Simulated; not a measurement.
**TlInSe2: a trial structure relaxed**

Where does TlInSe2 go from the start given, structure reported for this formula (I4/mcm, No. 140)?

Program: an electronic-structure code. Level of theory: DFT PBE, scalar-relativistic, plane waves, PAW. These are calculated values, not measurements.

**1. The structure to begin with**

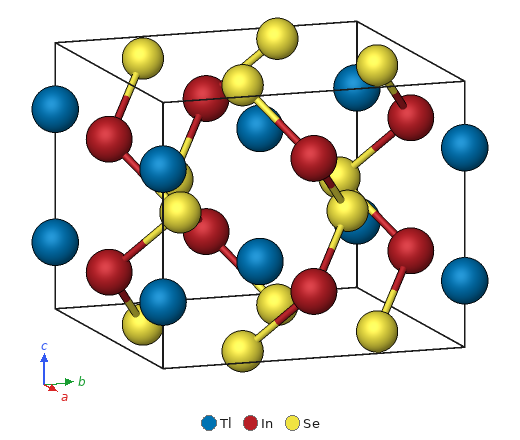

Start, viewed slightly off an axis; thallium blue, indium red, selenium yellow. Atoms on the faces are drawn again on the opposite ones. The cell drawn here is the conventional one.

As a file:

```cif
data_structure
_symmetry_space_group_name_H-M 'P 1'
_symmetry_Int_Tables_number 1
_cell_length_a 6.6473
_cell_length_b 6.6473
_cell_length_c 6.6473
_cell_angle_alpha 105.317
_cell_angle_beta 105.317
_cell_angle_gamma 118.143
_cell_volume 222.17
loop_
_atom_site_label
_atom_site_type_symbol
_atom_site_fract_x
_atom_site_fract_y
_atom_site_fract_z
_atom_site_occupancy
Tl1 Tl 0.25000 0.25000 0.00000 1
Tl2 Tl 0.75000 0.75000 0.00000 1
In1 In 0.75000 0.25000 0.50000 1
In2 In 0.25000 0.75000 0.50000 1
Se1 Se 0.67400 0.17400 0.84800 1
Se2 Se 0.17400 0.32600 0.50000 1
Se3 Se 0.32600 0.82600 0.15200 1
Se4 Se 0.82600 0.67400 0.50000 1
```

**2. Quick check of gap, pressure and forces**

File input.yaml:

```yaml
crystal:
  lattice:
    - [-4.032, 4.032, 3.4165]
    - [4.032, -4.032, 3.4165]
    - [4.032, 4.032, -3.4165]
  atoms:
    - { symbol: Tl, position: [0.25, 0.25, 0.0] }
    - { symbol: Tl, position: [0.75, 0.75, 0.0] }
    - { symbol: In, position: [0.75, 0.25, 0.5] }
    - { symbol: In, position: [0.25, 0.75, 0.5] }
    - { symbol: Se, position: [0.674, 0.174, 0.848] }
    - { symbol: Se, position: [0.174, 0.326, 0.5] }
    - { symbol: Se, position: [0.326, 0.826, 0.152] }
    - { symbol: Se, position: [0.826, 0.674, 0.5] }
basis:
  ecutwfc: 420
kpoints:
  mp_grid: { grid: [4, 4, 4] }
hamiltonian:
  xc: pbe
scf:
  occupations: { method: gaussian, width: 0.1 }
  lower_state_search: "off"
output:
  forces: true
  stress: true
  eigenvalues: true
```

Started as:

```
$ dft run input.yaml --threads 1 --pin off --max-ram 2560MiB --backend cpu --events-out ev --progress --plain --runs-dir out
```

Standard output, shortened:

```text
Warning: RAYON_NUM_THREADS=1 ignored (pool sized by the plan → 1); use --threads N
[...]
Pseudopotentials: kind: paw
Pseudopotential: Tl, paw, valence charge 13, recommended cutoff 420 eV (normal), Tl.paw
Pseudopotential: In, paw, valence charge 13, recommended cutoff 420 eV (normal), In.paw
Pseudopotential: Se, paw, valence charge 16, recommended cutoff 420 eV (normal), Se.paw
Functional definition: PBE
[...]
Crystal: 8 atoms, lattice volume = 222.168 Å³
Basis set: ecut = 420 eV, 4367 PW (Γ), exchange–correlation on 90×90×90 points (8 copies of the dense FFT grid, shifted against one another)
Bands: 70, of which v1, the nominal top of the filled ones, is band 58 counted from 1 (57 counted from 0)
[...]
Entropy (-TS):   -0.000001 eV (-0.000 meV/atom)
Fermi energy:    8.386631 eV
[...]
--- Forces (eV/Å), atoms counted from 1 ---
  atom   1  Tl    -0.00000000     0.00000000    -0.00000000
  atom   2  Tl     0.00000000     0.00000000     0.00000000
  atom   3  In     0.00000000     0.00000000     0.00000000
  atom   4  In    -0.00000000     0.00000000    -0.00000000
  atom   5  Se     0.14040501     0.14040501     0.00000000
  atom   6  Se    -0.14040501     0.14040501    -0.00000000
  atom   7  Se    -0.14040501    -0.14040501    -0.00000000
  atom   8  Se     0.14040501    -0.14040501     0.00000000
[...]
--- Stress (GPa, compression-positive) ---
        2.267724      -0.000000      -0.000000
       -0.000000       2.267724       0.000000
       -0.000000       0.000000       2.769247
  P = ⅓ Tr σ = 2.4349 GPa (24.349 kbar)
--- Band table (eV; the first three rows and the last of 13) ---
[...]
```

Wall time 11 s (1 thread of Arm Neoverse V1, shared host); peak memory 0.54 GiB.

From the probe: pressure 2.4 GPa, largest force 0.20 eV/Å, gap on this mesh 0.56 eV. By this gap the next run takes a mesh of 8×8×8 and a smearing of 0.02 eV.

[end of part 1 of 3]
